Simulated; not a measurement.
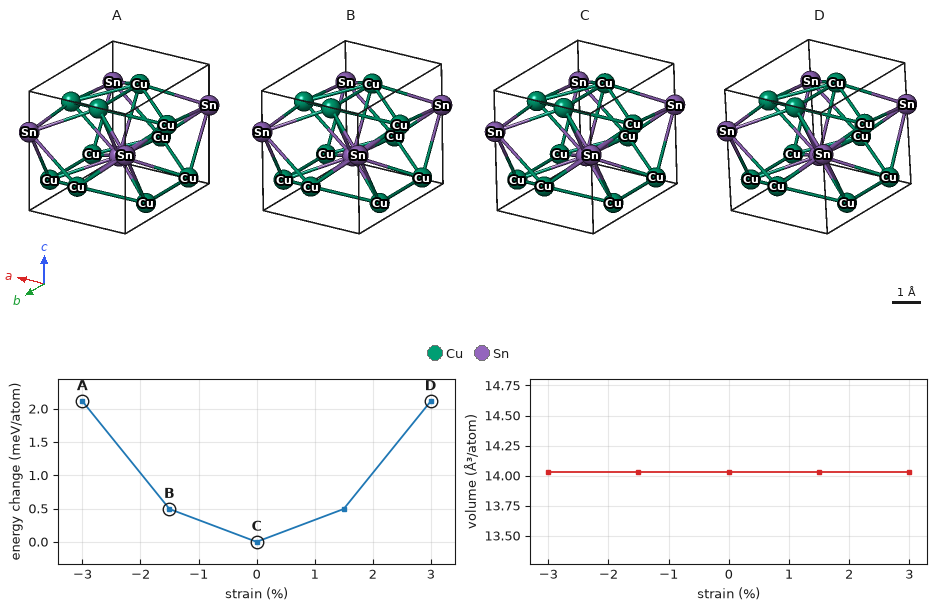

Members of a series of calculations on crystalline Cu₃Sn (set up in Pmmn), marked on the first curve. A ball-and-stick model of the cell of the calculation, seen from a free direction.

Theory: DFT r2SCAN, scalar-relativistic, plane waves, PAW. (plane-wave cutoff 500 eV; k-point mesh 8 × 8 × 8; occupations gaussian; smearing width 0.1 eV; no spin polarisation)

> Describe the series.

Shear of c along a, cell held, atoms relaxed. A (strain −3.0 %): energy change 2.1 meV/atom, volume 14.03 Å³ per atom. B (strain −1.5 %): energy change 0.5 meV/atom, volume 14.03 Å³ per atom. C (strain 0.0 %): energy change 0.0 meV/atom, volume 14.03 Å³ per atom. D (strain 3.0 %): energy change 2.1 meV/atom, volume 14.03 Å³ per atom. The rest compares A with D. The drawn cell changes at constant volume: a unchanged at 4.270 Å, b unchanged at 5.482 Å, c unchanged at 4.799 Å, β 91.7° → 88.3°. Among the bonded contacts that change: Cu–Sn 2.785 → 2.705 Å, Cu–Sn 2.705 → 2.785 Å, Cu–Cu 2.563 → 2.639 Å.

Wall times with 8 atoms in the input, where recorded: r2SCAN single point, 48 s on 2 threads of Intel Xeon 6975P-C (Granite Rapids); r2SCAN relaxation (4 runs), 3.4 to 3.8 min each on 2 threads of virtual AMD Turin (Zen 5). Each time covers all that its run computed. The hosts were shared, so the times are rough. The program was a development build.
